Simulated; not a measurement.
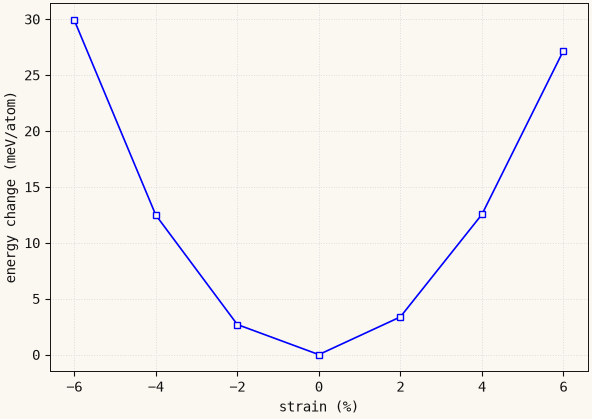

The figure shows the energy change against strain.

Calculation: energy, stress and cell of a relaxed crystal along a series of strains, atoms and what the cell freedom names relaxed within the symmetry; stress is positive in compression; plane waves with PAW datasets, Γ-centred k mesh; energies extrapolated to zero smearing. Level: r2SCAN, no spin polarisation.

Question: For which of these solids was it computed?
A. SbAs, R-3m (No. 166), 24.4 Å³/atom, strain kind clamped c
B. P, Pm-3m (No. 221), 14.5 Å³/atom, strain kind biaxial ab
C. AlCu₃, Pm-3m (No. 221), 12.1 Å³/atom, strain kind shear ca

Answer: A, SbAs: energy change from 0.00 meV/atom to 29.91 meV/atom. The others give: AlCu₃, energy change from 0.00 meV/atom to 54.69 meV/atom; P, energy change from 0.00 meV/atom to 28.65 meV/atom.

For P, limits of the calculation: given cell holds a small stress on this mesh.

For SbAs, limits of the calculation: given cell holds a small stress on this mesh.

Wall times: r2SCAN single point (14 runs), 6.9 s to 5.9 min each; r2SCAN cell relaxation (6 runs), 2.1 to 3.5 min each. They ran on one thread of various AMD EPYC, Arm Neoverse and Intel Xeon processors. Each time covers all that its run computed. The hosts were shared, and the program was a development build.
